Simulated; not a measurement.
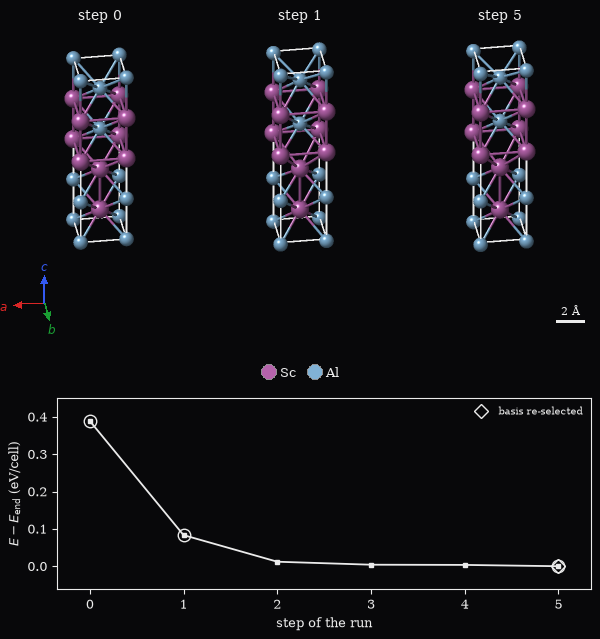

Frames of a relaxation of an interface cell of composition ScAl, marked on the history of the run. A ball-and-stick model of the cell of the calculation, seen from a free direction.

Case: antiphase boundary on (0 0 1), species swapped.

Computed with DFT PBE, scalar-relativistic, plane waves, PAW. Settings: plane-wave cutoff 420 eV; k-point mesh 10 × 10 × 3; occupations gaussian; smearing width 0.1 eV; no spin polarisation; cell relaxed at fixed a, b, alpha, beta, gamma; force threshold 0.02 eV/Å; at most 45 steps.

**What happens along the run?**

The largest moves relative to the cell, 0.20 Å, are those of Al atoms. By element the largest moves are Al 0.20 Å, Sc 0.17 Å. The drawn cell changes as follows: a = b unchanged at 3.379 Å, c 13.516 → 14.313 Å (+5.9 %); the volume changes by +5.9 %. Some distances before and after: Sc–Sc 2.926 → 3.200 Å, Sc–Sc 3.379 → 3.551 Å, Al–Al 2.926 → 2.766 Å, Al–Sc 3.379 → 3.238 Å. The energy falls by 0.389 eV per cell of the calculation in 4 accepted moves (5 points after the start). The largest force component goes from 1 to 0.0082 eV/Å. The pressure goes from 2.59 to −1.79 GPa. At 1 point the geometry stayed and the basis and grid were re-selected for the new cell (energy shift of 3.5 meV per cell of the calculation at most each time). The run took 26 s on 2 threads of Intel(R) Xeon(R) Platinum 8559C (Emerald Rapids), on a shared host, peak memory 0.61 GiB. Energy changes below include the shifts from bases selected anew. From step 0 to 1: Sc atoms move most (0.21 Å), volume +4.4 %, energy −0.306 eV per cell of the calculation. From step 1 to 5: Al atoms move most (0.10 Å), volume +1.4 %, energy −83.3 meV per cell of the calculation.
